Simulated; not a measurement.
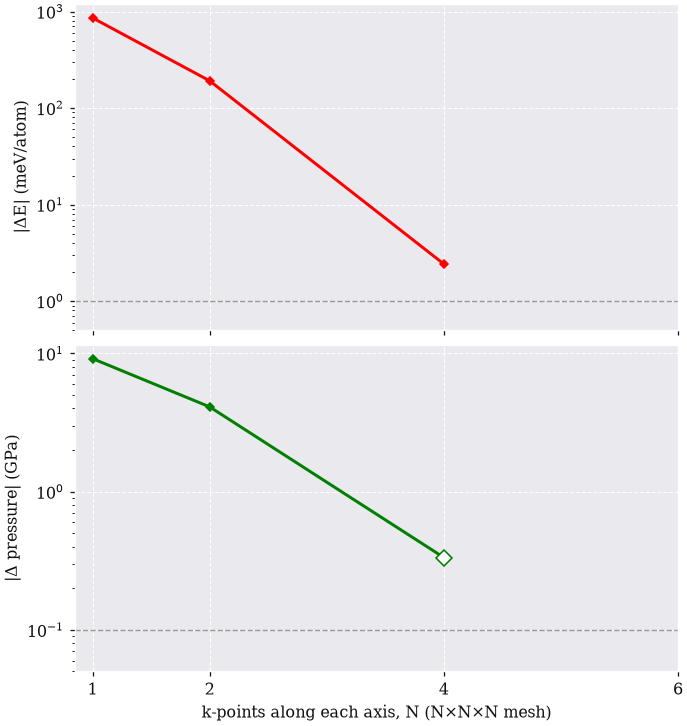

Convergence test: the k-point mesh is varied and all else is held.
Co3W (P1, 4 atoms in the cell); DFT PBEsol, scalar-relativistic, plane waves, PAW; cutoff 420 eV, Gaussian smearing of 0.1 eV, collinear spins.
ΔE is the free energy less its value at the densest setting, 6×6×6.
Dashed lines or grey bands mark the tolerance: 1 meV/atom and 0.1 GPa.
On logarithmic panels, open markers lie below the reference value and filled ones above.
The atoms sit off their equilibrium sites.

Question: From which setting is the free energy converged to 1 meV/atom?

Answer: The free energy at the last setting but one, 4×4×4, is still more than 1 meV/atom from the densest setting's value, so the scan doesn't show it converged. It is off by 860 meV/atom at 1×1×1, 190 meV/atom at 2×2×2 and 2.4 meV/atom at 4×4×4 (always above it). The system is metallic at this level, and the Fermi surface makes the k-point sum converge slowly and unevenly.

Question: How does the pressure behave (tolerance 0.1 GPa)?

Answer: The pressure at the last setting but one, 4×4×4, is still more than 0.1 GPa from the densest setting's value, so the scan doesn't show it converged. It is off by 9.2 GPa at 1×1×1, 4.1 GPa at 2×2×2 and 0.33 GPa at 4×4×4.

Cost: 4 timed runs behind this (PBEsol single point; inputs of 4 atoms) took 4.8 to 95 s of wall time each, on one thread of Intel Xeon Platinum 8259CL (Skylake/Cascade Lake). Launch command: `dft run input.yaml --threads 1 --pin off --max-ram 2560MiB --backend cpu --events-out ev --progress --plain --runs-dir out`. The hosts were shared, and the program was a development build.
